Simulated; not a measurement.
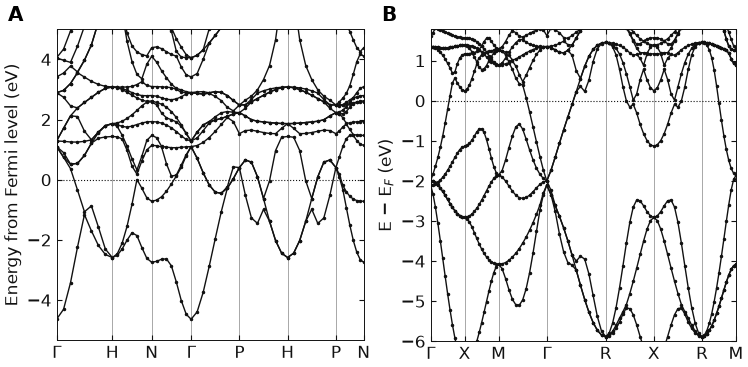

Two computed band structures (energies from the Fermi level, put mid-gap where there is a gap).

Match each plot to its system.
1. Th, space group Im-3m, 1 atom in the cell; PBE, the program
2. ThTe, space group Pm-3m, 2 atoms in the cell; PBE, the program

Answer. A is 1 (Th: metal, path Γ–H–N–Γ–P–H–P–N); B is 2 (ThTe: metal, path Γ–X–M–Γ–R–X–R–M).

Of two timed runs behind this, the shorter took 12 s of wall time and the longer 21 s, on one thread of Intel Xeon Platinum 8488C (Sapphire Rapids). The hosts were shared, and the program was a development build.
